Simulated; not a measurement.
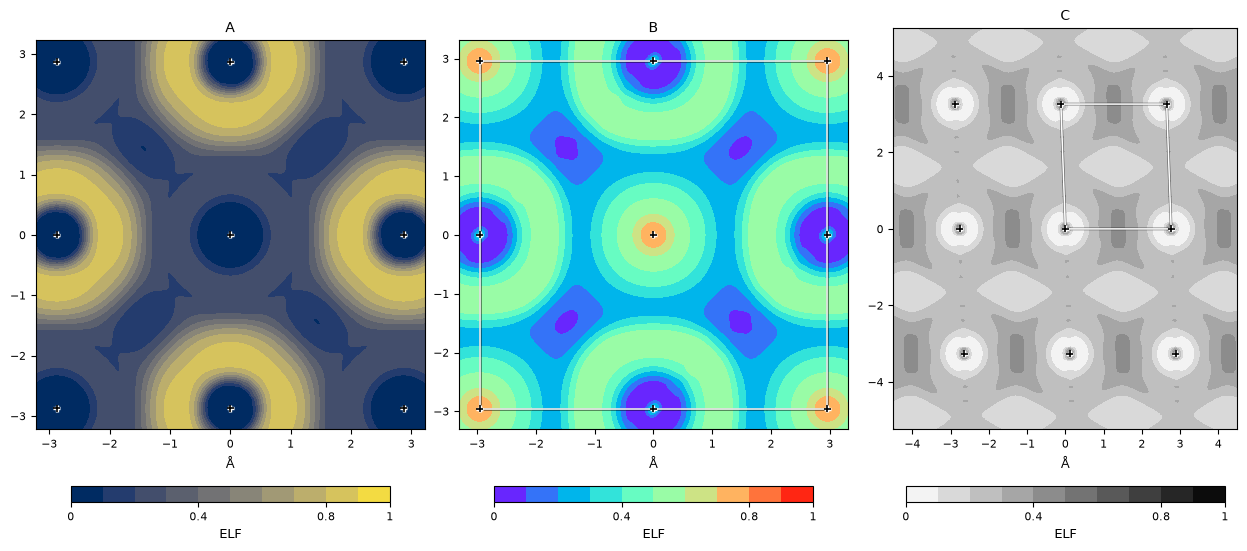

The ELF of 3 systems, each on a plane through atoms (crosses mark nuclei in the plane).

Computed with DFT, PBEsol, PAW with the program's default frozen-core files, scalar-relativistic.

System 1: Ga, the (010) plane of the conventional cell. Space group C2/c; changed on purpose from its base cell (zz strain of -2 %, PAW files).

System 2: InP, the (001) plane of the conventional cell. Space group Fm-3m; computed pressure about −9 GPa in this cell.

System 3: HgTe, the (010) plane of the conventional cell. Space group Fm-3m; computed pressure about 3 GPa in this cell.

```yaml
crystal:
  lattice:
    - [5.91989, 0.00000, 0.00000]
    - [0.00000, 5.91989, 0.00000]
    - [0.00000, 0.00000, 5.91989]
  atoms:
    - { symbol: Hg, position: [0.00000, 0.00000, 0.00000] }
    - { symbol: Hg, position: [0.50000, 0.50000, 0.00000] }
    - { symbol: Hg, position: [0.50000, 0.00000, 0.50000] }
    - { symbol: Hg, position: [0.00000, 0.50000, 0.50000] }
    - { symbol: Te, position: [0.50000, 0.00000, 0.00000] }
    - { symbol: Te, position: [0.00000, 0.50000, 0.00000] }
    - { symbol: Te, position: [0.00000, 0.00000, 0.50000] }
    - { symbol: Te, position: [0.50000, 0.50000, 0.50000] }
```

### Match each panel to its system.

Panel A is system 2, InP: the plane holds In and P. In–P (2.87 Å): the ELF peaks at about 0.85 in the valence shell of P, 0.9 Å from its nucleus, and drops to about 0.20 between the two atoms. Panel B is system 3, HgTe: the plane holds Hg and Te. Hg–Te (2.96 Å): the ELF is about 0.35 at the midpoint and 0.25 at its lowest between the atoms: no shared electron pair shows on this line. Panel C is system 1, Ga: the plane holds Ga. Ga–Ga (2.77 Å): the ELF is about 0.45 at the midpoint.

Time and hardware: 3 timed runs behind this (inputs of 2 atoms) needed 4.7 to 22 s of wall time each, on one thread of Arm Neoverse V1 or Arm Neoverse V2. Launch command: `dft run input.yaml --threads 1 --pin off --max-ram 3072MiB --backend cpu --events-out ev --progress --plain --runs-dir out`. The hosts were shared, so the times are rough. The program was a development build.
